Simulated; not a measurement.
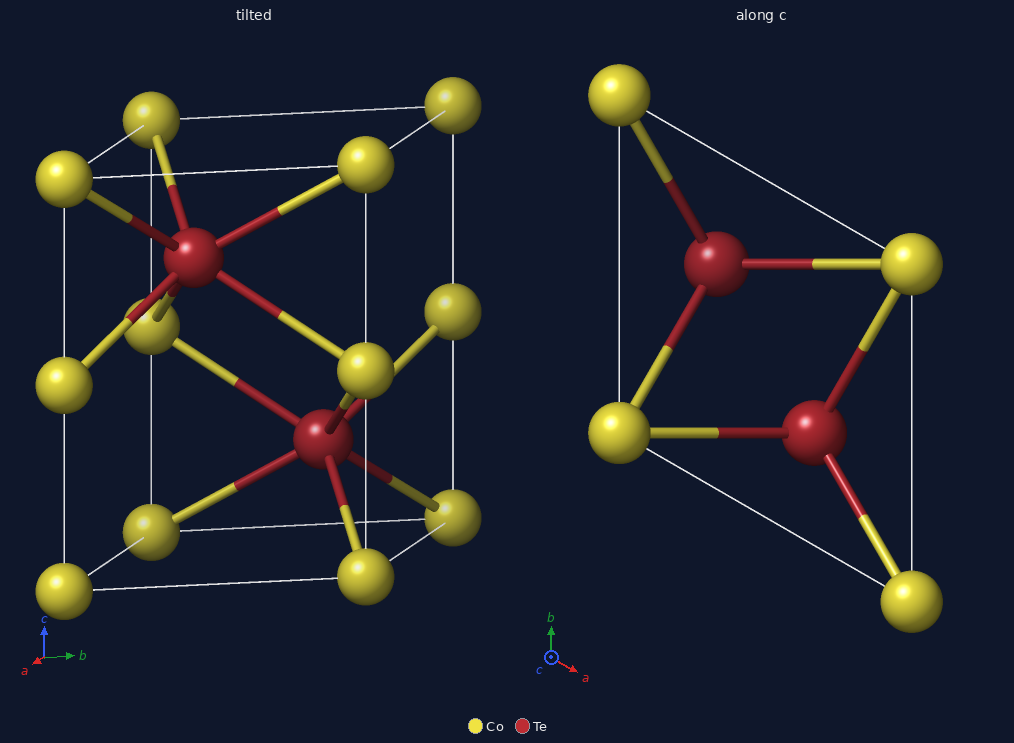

The figure gives a ball-and-stick picture of the atoms, viewed slightly off an axis and along the c axis. The frame is the conventional unit cell; atoms at its boundary are shown with their periodic copies. Cell: a = 3.91 Å, b = 3.91 Å, c = 5.30 Å, α = 90.00°, β = 90.00°, γ = 120.00°.

Its origin is a structure as deposited in the Crystallography Open Database. Earlier steps of the study may have refined or changed the cell and positions. It was the input of a calculation with the program.

Explain the picture.

The structure is one of CoTe. It is primitive hexagonal, space group P6_3/mmc (No. 194). The arrangement is known as nickel arsenide (NiAs) type. One cell contains 2 Co, 2 Te, 4 atoms in all. About every Co there are six Te in a distorted octahedral arrangement at about 2.6 Å. The Te atoms are each bonded to six Co at about 2.6 Å. Some metal-metal contacts may not be counted. The bonds build a three-dimensional framework.

Run with DFT LDA, scalar-relativistic, plane waves, PAW and these settings: a cutoff energy of 420 eV, k-points on a 12×12×8 grid, Gaussian smearing of 0.1 eV, no spin polarisation (a spin-restricted run, not always the ground state).

What does the calculation say: metal or gapped?

No gap: in this calculation bands cross the Fermi level.

State the Bader charges by element.

Co -0.01 e; Te +0.01 e.

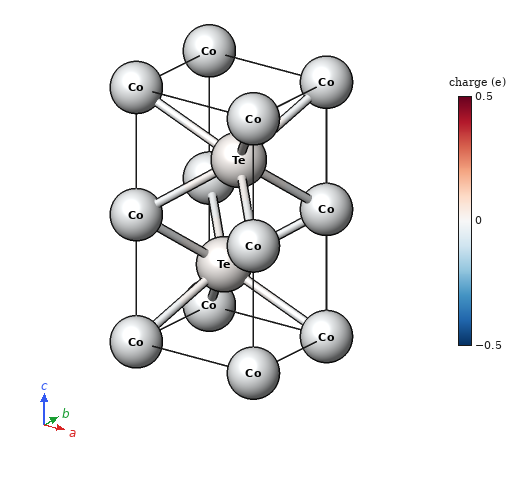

The atoms coloured by those charges. The run's cell of 4 atoms is drawn.

Are forces and stress small enough to call this relaxed?

No. All forces vanish to within 0.01 eV/Å. The pressure is -9.1 GPa, so the cell would contract.

Run time: the LDA single point behind this (4 atoms in its input) took 79 s of wall time on one thread (processor not recorded). The program was a development build.
